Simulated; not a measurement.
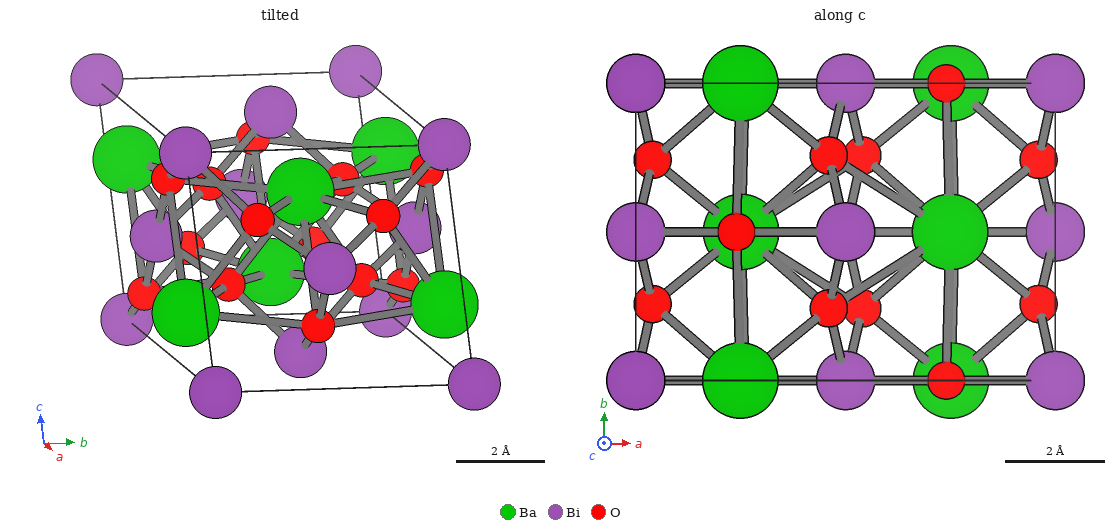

An orthographic ball-and-stick view of the structure, slightly off an axis and along the c axis. The conventional unit cell is drawn as a box.

Lattice: a = 10.426 Å, b = 6.017 Å, c = 6.095 Å, α = 90.00°, β = 125.42°, γ = 90.00°.

Pairs joined by sticks: Ba–O up to 3.47 Å, Bi–O up to 2.73 Å (cut-off distances).

> Work out the formula from the picture.

BaBiO3. The cell holds 4 Ba, 4 Bi, 12 O, counting shared atoms by their share.

> What lattice type does the structure have?

Base-centred monoclinic.

> Name the space group.

C2/m (No. 12), with Ba on 4i, Bi on 2a, Bi on 2d, O on 8j and O on 4i.

Source of the structure: a structure as deposited in the Crystallography Open Database. The cell was then strained or its atoms displaced on purpose. It was set up as input for a calculation with the program.

Time and hardware: the r2SCAN fixed-volume relaxation behind this was stopped at its time limit after 3.9 min of wall time on 2 threads of Intel Xeon Platinum 8488C (Sapphire Rapids). Shared host; development build.
